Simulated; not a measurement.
InGaAs2 and related structures: several calculations on one system

## 1. Relaxation

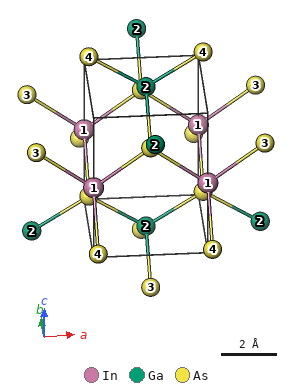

Starting structure of a crystal of InGaAs$_{2}$ (set up in P-4m2). A ball-and-stick model of the cell of the calculation, seen from a free direction.

Level of theory: DFT PBEsol, scalar-relativistic, plane waves, PAW.

Input
```yaml
crystal:
  lattice:
    - [4.2250012014, 0.0, 0.0]
    - [0.0, 4.2250012014, 0.0]
    - [0.0, 0.0, 5.962148]
  atoms:
    - { symbol: In, position: [0.0, 0.0, 0.5] }
    - { symbol: Ga, position: [0.5, 0.5, 0.0] }
    - { symbol: As, position: [0.5, 0.0, 0.768475] }
    - { symbol: As, position: [0.0, 0.5, 0.231525] }
basis:
  ecutwfc: 420
kpoints:
  mp_grid: { grid: [10, 10, 8] }
hamiltonian:
  xc: pbesol
scf:
  occupations: { method: gaussian, width: 0.1 }
output:
  forces: true
  stress: true
  eigenvalues: true
  write_density: true
  write_potential: true
  elf: true
  volumetric_format: npy
relax:
  adjacent_minimum: "off"
  f_tol: 0.005
  max_steps: 80
  cell: { stress_tol: 0.05 }
```

Launched with:
```bash
dft run input.yaml --threads 1 --pin off --max-ram 2560MiB --backend cpu --events-out ev --progress --plain --runs-dir out
```

Q: Predict the outcome.

A: The energy falls by 11.3 meV per atom in 3 accepted moves (4 points after the start). Largest force component: 0.036 eV/Å at the start, 0.0013 eV/Å at the end. The pressure goes from −2.66 to −0.02 GPa. The SCF was repeated once at an unchanged geometry on a basis and grid sized afresh for the cell, which shifted the energy by 0.2 meV per atom at most. The largest moves relative to the cell, 0.007 Å, are those of As3 and As4. As4 goes along −c. Ga and In stay in place. The volume changes by −4.7 %, with a = b 4.225 → 4.144 Å (−1.9 %), c 5.962 → 5.904 Å (−1.0 %). Among the contacts that change: Ga2–As3 2.524 → 2.478 Å, In1–As3 2.650 → 2.613 Å. The space group stays P-4m2 (No. 115). The run took 8.3 min on 1 thread of Intel(R) Xeon(R) Processor @ 2.50GHz (Skylake/Cascade Lake), on a shared host, peak memory 0.62 GiB.

Step by step:

```tsv
step	E − E(0), meV/atom	largest force component, eV/Å	pressure, GPa	volume, Å³/atom	note
0	0.00	0.0358	-2.66	26.607	
1	-10.03	0.2258	0.66	25.105	
2	-11.41	0.0713	-0.01	25.335	
3	-11.52	0.0013	-0.02	25.348	
4	-11.29	0.0013	-0.02	25.348	same geometry, new basis
```

After the run, drawn alike:

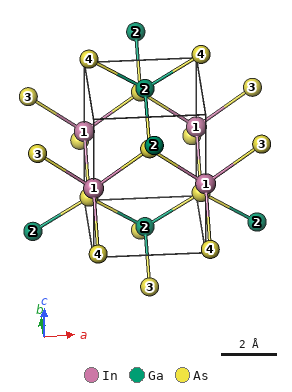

## 2. Relaxation

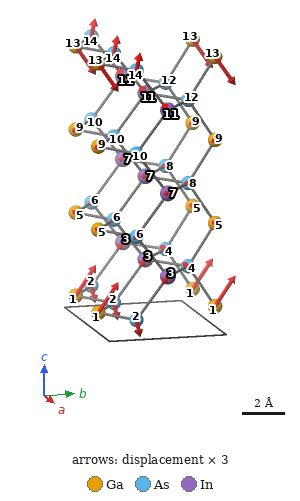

A relaxation of a slab of composition In3Ga4As7 (cut from the P-4m2 phase). The starting structure is drawn; red arrows show the displacements, magnified 3 times.

A ball-and-stick model of the 2 × 1 repeat of the cell, outlined in the plane, without the vacuum, seen slightly off an axis.

Case: (1 0 0) slab, atoms relaxed. The slab is the (1 0 0) face of InGaAs2.

Theory: DFT PBEsol, scalar-relativistic, plane waves, PAW. (plane-wave cutoff 420 eV; k-point mesh 8 × 6 × 1; occupations gaussian; smearing width 0.1 eV; no spin polarisation; dipole correction; atoms relaxed in a fixed cell; force threshold 0.02 eV/Å; at most 60 steps)

Which element moves most?

Gallium: up to 0.60 Å, against 0.31 Å for arsenic.

What happened in the run?

The energy falls by 1.652 eV per cell of the calculation in 5 geometry steps. The largest force component goes from 1.4 to 0.0086 eV/Å. The largest moves relative to the layer's centre, 0.60 Å, are those of Ga1 and Ga13. Ga13 goes at 35° to the normal (−c side). Largest moves by element: Ga 0.60 Å, As 0.31 Å, In 0.17 Å. The lattice vectors keep their values. Near-neighbour distances that change, for instance: As12–Ga13 2.478 → 2.438 Å, As10–In11 2.613 → 2.653 Å, As8–Ga9 2.478 → 2.457 Å, As6–In7 2.613 → 2.625 Å. Among the angles between lasting bonds that change: Ga1–As2–In3 109.5° → 87.9°, Ga1–As4–Ga5 113.5° → 97.9°, As2–Ga1–As4 107.5° → 122.7°.

## 3. A change

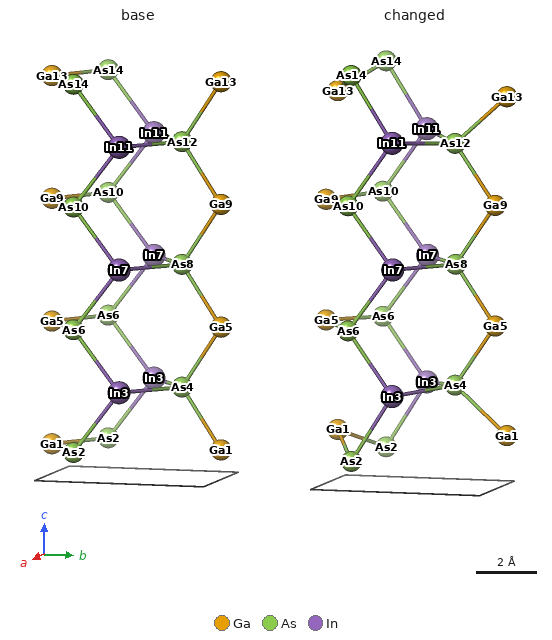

Left: a (1 0 0) slab of InGaAs₂ as cut from the relaxed bulk. Right: the same structure after one change, at the same scale. The picture is a ball-and-stick view of the cell of the calculation, outlined in the plane, without the vacuum, seen slightly off an axis.

Level of theory: DFT PBEsol, scalar-relativistic, plane waves, PAW. Set-up: plane-wave cutoff 420 eV; occupations gaussian; smearing width 0.1 eV; no spin polarisation. The k-mesh is chosen for each cell (8×6×8, 8×6×1).

The atoms of the slab are relaxed at the bulk's in-plane cell.

> How do the computed properties respond?

The slab isn't stoichiometric; relaxing it gains 0.543 J/m². The top spacing, between the GaAs and InAs planes, goes from 2.07 to 1.94 Å (−6.4 %), the bottom one (GaAs to InAs) from 2.07 to 1.94 Å (−6.4 %). The top plane rumples by 0.80 Å. The lattice vectors keep their values. The largest moves relative to the layer's centre, 0.60 Å, are those of Ga1 and Ga13. Ga13 goes at 35° to the normal (−c side). By element the largest moves are Ga 0.60 Å, As 0.31 Å, In 0.17 Å. Among the bonded contacts that change: As–In 2.613 → 2.615 to 2.655 Å, As–Ga 2.478 → 2.438 to 2.488 Å.
